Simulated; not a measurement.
# CaCl₂: what the fields show

```
Ca Cl
1.0
     7.05751    0.00000    0.00000
     0.00000    4.23545    0.00000
     0.00000    0.00000    8.44598
Ca Cl
4 8
Direct
  0.25533 0.25000 0.89122
  0.74467 0.75000 0.10878
  0.75533 0.25000 0.60878
  0.24467 0.75000 0.39122
  0.48337 0.25000 0.16198
  0.51663 0.75000 0.83802
  0.98337 0.25000 0.33802
  0.01663 0.75000 0.66198
  0.64223 0.75000 0.42296
  0.35777 0.25000 0.57704
  0.14223 0.75000 0.07704
  0.85777 0.25000 0.92296
```

Space group Pnma.

The calculation used an electronic-structure code, DFT LDA, scalar-relativistic, plane waves, PAW.

Core electrons are frozen (PAW), and the valence fields are smoothed inside the atomic spheres.

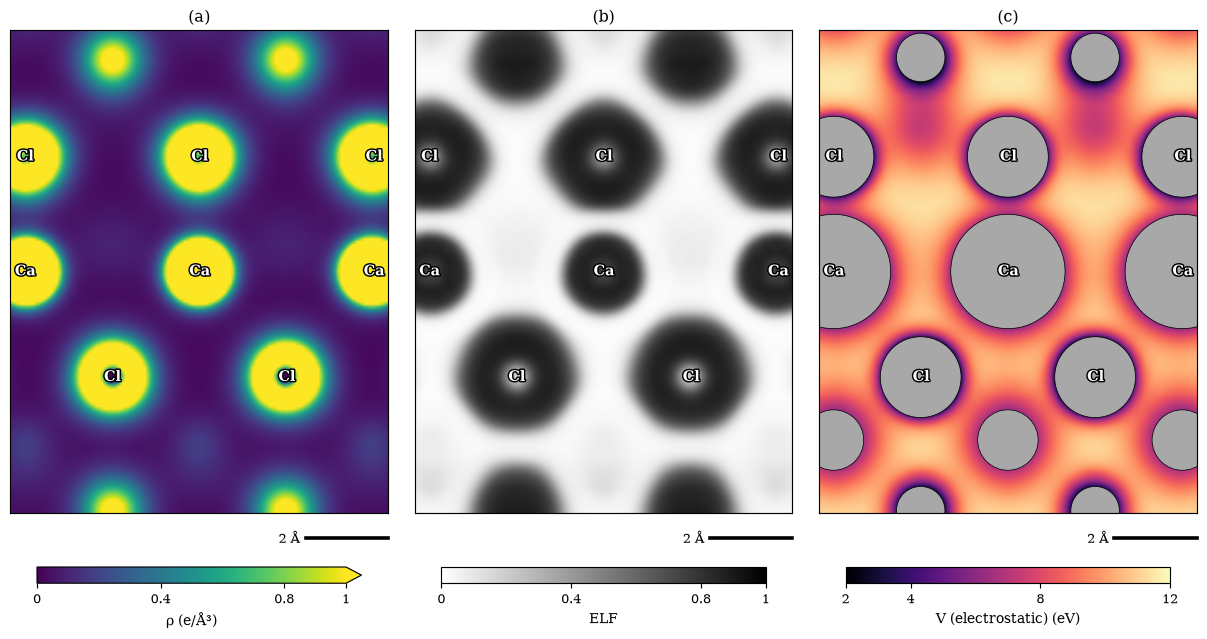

Figure 1. (a) valence charge density (pseudo); (b) ELF; (c) electrostatic potential energy of an electron on the (101̄) plane of the conventional cell. Grey discs cover the atomic cores in the potential map.

What do the fields say about this system?

Answer. The plane passes through Ca and Cl nuclei.
Atoms just off the plane (Cl, 0.8 Å away) can leave unmarked features too.
Ca–Cl (2.80 Å): the density is about 0.2 e/Å³ at the midpoint; the ELF peaks at about 0.90 in the valence shell of Cl, 0.8 Å from its nucleus, and is about 0.25 at the midpoint: an ionic contact with no shared pair.
Between the atoms the lowest density in this plane is 0.03 e/Å³.
The features right at Ca lie inside the PAW spheres, where the map follows smoothed inner orbitals and isn't to be read closely.
Outside the cores the potential energy rises away from the atoms and is highest about 1.8 Å from the nearest atoms; its zero is arbitrary.

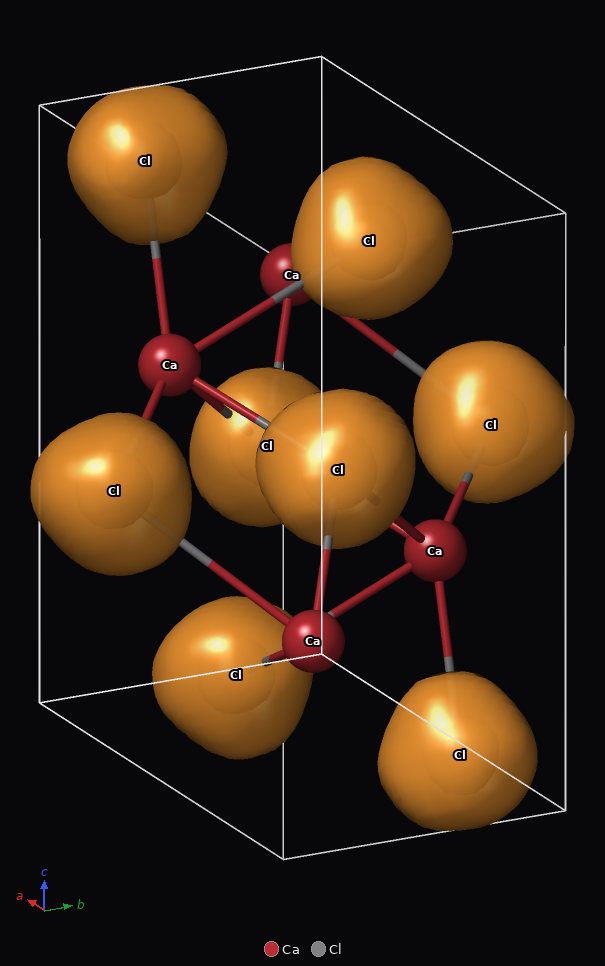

Figure 2. Isosurface of the electron localisation function at 0.8 (orange), seen at an oblique angle. Only the valence region is drawn (cores and ρ < 0.01 e/Å³ removed). Sticks mark near contacts.

Describe the localisation domains.

Answer. The surface consists of eight regions wrapped around Cl (the valence shell of each), counted in one cell of 12 atoms. Regions shared between cells count once.


Ca–Cl (2.75 Å): the ELF peaks at about 0.90 in the valence shell of Cl, 0.8 Å from its nucleus, and is about 0.25 at the midpoint (a largely ionic contact).

Metal or insulator at this level of theory?

Answer. It is gapped, with a Kohn–Sham gap of 4.7 eV at the computed k-points, an upper bound to the gap of this method.

Time and hardware: the LDA cell relaxation behind this (12 atoms in its input) needed 92 s of wall time on 2 threads of virtual AMD Turin (Zen 5), with a peak memory of 0.77 GiB. The command was `dft run input.yaml --threads 2 --pin off --max-ram 5120MiB --backend cpu --events-out ev --progress --plain --runs-dir out`. The host was shared with other jobs. The program was a development build.
